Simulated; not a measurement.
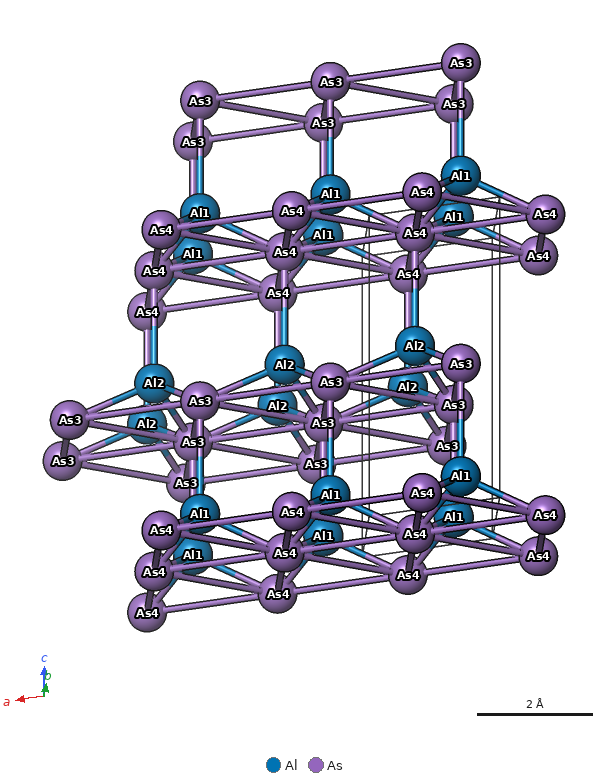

*The structure as given in the input (ball-and-stick view of the cell of the calculation, repeated 3 × 2 × 1, seen at an oblique angle; bonded neighbours outside the cell are drawn too; atoms are numbered from 1 in the order of the input).*

Near neighbours in the crystal (not all of them lie inside the picture): Al has 4 As at 1.63 to 2.05 Å; As has 4 Al at 1.63 to 2.05 Å and 6 As at 2.57 Å.

Single-point calculation, with input and output: AlAs

The run: single-point calculation of AlAs (P6₃mc, 4 atoms in the cell). Method and program: DFT, PBEsol, plane waves, PAW, no spin polarisation.

The structure derives from a Materials Project entry. Some settings of this run were made unusual or wrong on purpose. Figures and captions count atoms from 1; the log counts them from 0 in places.

### The input
```yaml
crystal:
  lattice:
    - [2.56706442, 0.0, 0.0]
    - [-1.28353221, 2.223143, 0.0]
    - [0.0, 0.0, 5.4845534]
  atoms:
    - { symbol: Al, position: [0.3333333333, 0.6666666667, 0.000683] }
    - { symbol: Al, position: [0.6666666667, 0.3333333333, 0.500683] }
    - { symbol: As, position: [0.3333333333, 0.6666666667, 0.375317] }
    - { symbol: As, position: [0.6666666667, 0.3333333333, 0.875317] }
basis:
  ecutwfc: 420
kpoints:
  mp_grid: { grid: [12, 12, 6] }
hamiltonian:
  xc: pbesol
scf:
  occupations: { method: gaussian, width: 0.05 }
  max_iter: 50
output:
  forces: true
  eigenvalues: true
  stress: true
```

Run as:
```bash
dft run input.yaml --threads 1 --pin off --max-ram 2560MiB --backend cpu --events-out ev --progress --plain --runs-dir out
```

### The program's output
```
Engine: dft, x86_64-unknown-linux-gnu
Pseudopotentials: kind: paw
Pseudopotential: Al, paw, valence charge 3, recommended cutoff 420 eV (normal), Al.paw
Pseudopotential: As, paw, valence charge 15, recommended cutoff 420 eV (normal), As.paw
Functional definition: PBEsol
  exchange = pbesol_x
  correlation = pbesol_c
Crystal: 4 atoms, lattice volume = 31.300 Å³
Basis set: ecut = 420 eV, 637 PW (Γ), exchange–correlation on 36×36×80 points (8 copies of the dense FFT grid, shifted against one another)
Bands: 22, of which v1, the nominal top of the filled ones, is band 18 counted from 1 (17 counted from 0)
Symmetry: 12 space group operations
Space group: P63mc (ITA 186), of the structure as read, at distance tolerance 3.2e-5 Å
k-points: 76 of 864 (time reversal used)
Non-local potential: Al, projectors of the file, l = 0: 2, l = 1: 2, l = 2: 1
Non-local potential: As, projectors of the file, l = 0: 2, l = 1: 2, l = 2: 3, l = 3: 1
PAW form: soft (Blöchl's): semilocal exchange-correlation on the pseudo side does not see the compensation charge
PAW frozen core: Al, regenerated for the run's functional, and the local potential with it (the file was generated under x = pbe(κ = 0.804, μ = 0.2195149727645171), c = pbe(β = 0.06672455060314922))
PAW frozen core: As, regenerated for the run's functional, and the local potential with it (the file was generated under x = pbe(κ = 0.804, μ = 0.2195149727645171), c = pbe(β = 0.06672455060314922))
PAW one-centre angular grid: Al, 110 points (default); XC on 64 Gauss nodes
PAW one-centre angular grid: As, 590 points (default); XC on 64 Gauss nodes
Initial density: superposition of atomic densities (neutral atoms: chi_scale 0, normalization atom), corrected by the library's trained network
Initial wavefunctions: pseudopotential atomic-orbital guess
Functional: x = pbesol(κ = 0.804, μ = 0.12345679012345678), c = pbesol(β = 0.046)
SCF iter   1: F=—  HF=-10621.486577 eV  |F-HF|=—  |Δ(HF+E_count)|=         —  Δρ=4.39e-2  dr2=3.25e-1  ethr=1.77e-3  ⟨swp⟩=8.3  Hψ=10119  notcnv=0
preconditioner: auto → none  [metal: Δε(μ)=0.022 eV  Ē_g=28.875 eV  σ=0.050 eV  W_gap=0.24  n_scr=4 (ndim 8)  ℏωp=39.8 eV  f_vac=0.000  D(μ)=1.47/eV (n_scr^D=10)  sad-step TF]
SCF iter   2: F=—  HF=-10621.354749 eV  |F-HF|=—  |Δ(HF+E_count)|=   1.32e-1  Δρ=2.53e-2  dr2=1.12e-1  ethr=9.03e-4  ⟨swp⟩=2.3  Hψ=2606  notcnv=0  defer=38
SCF iter   3: F=—  HF=-10621.293346 eV  |F-HF|=—  |Δ(HF+E_count)|=   6.14e-2  Δρ=3.81e-3  dr2=2.96e-3  ethr=3.10e-4  ⟨swp⟩=3.4  Hψ=3236  notcnv=0  defer=38
SCF iter   4: F=—  HF=-10621.289423 eV  |F-HF|=—  |Δ(HF+E_count)|=   3.92e-3  Δρ=8.07e-4  dr2=9.70e-5  ethr=8.21e-6  ⟨swp⟩=2.0  Hψ=3269  notcnv=0  defer=38
SCF iter   5: F=—  HF=-10621.289560 eV  |F-HF|=—  |Δ(HF+E_count)|=   1.37e-4  Δρ=2.53e-4  dr2=2.20e-5  ethr=2.70e-7  ⟨swp⟩=2.0  Hψ=2990  notcnv=0  defer=38
SCF iter   6: F=—  HF=-10621.289406 eV  |F-HF|=—  |Δ(HF+E_count)|=   1.54e-4  Δρ=2.22e-5  dr2=8.31e-8  ethr=2.78e-10  ⟨swp⟩=8.4  Hψ=11017  notcnv=0
SCF iter   7: F=-10621.289406 eV  HF=-10621.289406 eV  |F-HF|=4.18e-10  |Δ(HF+E_count)|=   6.78e-9  Δρ=5.11e-6  dr2=3.81e-9  ethr=2.31e-10  ⟨swp⟩=6.2  Hψ=7744  notcnv=0
SCF 1 converged in 7 iterations: F = -10621.289406 eV  dr2 = 3.81e-9
  greatest PAW one-centre occupation: 1.000 electrons in one spin orbital (limit 2), on the As atom at site 2 (counted from 0), in its partial waves of l = 2
SCF converged after 7 iterations
Free energy (F): -10621.289406 eV
Harris-Foulkes:  -10621.289406 eV  (|F-HF|=4.18e-10)
Internal energy: -10621.287429 eV  (E = F + TS)
E sigma→0 (E₀):  -10621.288418 eV
Entropy (-TS):   -0.001977 eV (-0.494 meV/atom)
Fermi energy:    26.368953 eV
--- Per-component energies (eV) ---
  E_band       = 37.035483
  E_kinetic    = 366.174363
  E_local      = -2428.155005  (includes V_loc(G=0)·N_el)
  E_nonlocal   = -1298.650200
  E_hartree    = 1599.353849
  E_xc         = -281.118249
  E_vxc        = -272.131006  (∫ρ·V_xc dr)
  E_paw        = -4493.252890  (= ΣΔE_a)
  E_vpaw       = 471.091162  (= ΣTr[D̂ρ^β])
  E_aug_tail   = 0.000004  (compensation charges beyond the density's cutoff)
  E_ewald      = -4087.610436
  E_core_change = 1.971135  (= ΣΔE_core)
  E_smearing   = -0.001977  (= −TS)
  E_closure    = -0.000000  (closes the sum)
  Σ components = -10621.289406   (vs F -10621.289406, Δ=0.00e0)
--- Forces (eV/Å), atoms counted from 1 ---
  atom   1  Al     0.00000000    -0.00000000    32.22822299
  atom   2  Al     0.00000000     0.00000000    32.22822299
  atom   3  As     0.00000000     0.00000000   -32.22828072
  atom   4  As     0.00000000    -0.00000000   -32.22828072
  max |Σ_I F_I| component: 1.15e-4 eV/Å
--- Stress (GPa, compression-positive) ---
      759.560948       0.000000       0.000000
        0.000000     759.560948      -0.000000
        0.000000       0.000000     422.117948
  P = ⅓ Tr σ = 647.0799 GPa (6470.799 kbar)
--- Band table (eV; the first three rows and the last of 76) ---
  k-point 0: bands = ["-12.2404", "-12.2404", "-12.2394", "-12.2394", "-11.9788", "-11.9781", "-11.9276", "-11.9276", "-11.9172", "-11.9172", "3.9235", "6.8424", "11.7784", "21.3687", "25.8814", "28.3130", "28.3130", "28.7301", "28.7301", "34.6331", "34.6331", "35.6032"]
  k-point 1: bands = ["-12.2403", "-12.2403", "-12.2395", "-12.2395", "-11.9787", "-11.9781", "-11.9269", "-11.9269", "-11.9179", "-11.9179", "4.0468", "6.4813", "12.3791", "20.1006", "27.2727", "28.3410", "28.3410", "28.7028", "28.7028", "34.6302", "34.6302", "35.3081"]
  k-point 2: bands = ["-12.2401", "-12.2401", "-12.2396", "-12.2396", "-11.9785", "-11.9781", "-11.9250", "-11.9250", "-11.9198", "-11.9198", "4.4106", "5.7354", "13.8392", "17.9158", "28.4179", "28.4179", "28.6274", "28.6274", "29.7787", "34.2506", "34.6734", "34.6734"]
  k-point 75: bands = ["-12.1893", "-12.1893", "-12.1531", "-12.1531", "-11.9586", "-11.9586", "-11.9485", "-11.9485", "-11.8624", "-11.8624", "12.6907", "12.6907", "15.3859", "15.3859", "16.4674", "16.4674", "22.3088", "22.3088", "26.9230", "26.9230", "28.8304", "28.8304"]
```

### What the run reported

| quantity | value |
| --- | --- |
| outcome | converged |
| space group (tolerance 0.01 Å) | P6₃mc (186) |
| electrons treated | 36 |
| free energy | −10621.2894 eV |
| Fermi energy | 26.369 eV |
| gap on the k-point mesh | none (metallic) |
| pressure | 647.08 GPa |
| largest force (length of the vector) | 32.228 eV/Å |
| hardware | 1 thread of Intel Xeon @ 2.90GHz (Ice Lake), 192 GiB of memory available, shared host |
| wall time | 5.8 s |
| peak memory | 0.39 GiB |

### What went wrong

This input holds a deliberate fault: a lattice far too small (`crystal.lattice`). The atoms are squeezed together and the pressure is enormous. The run converged all the same; its numbers are those of the faulty input and shouldn't be used.
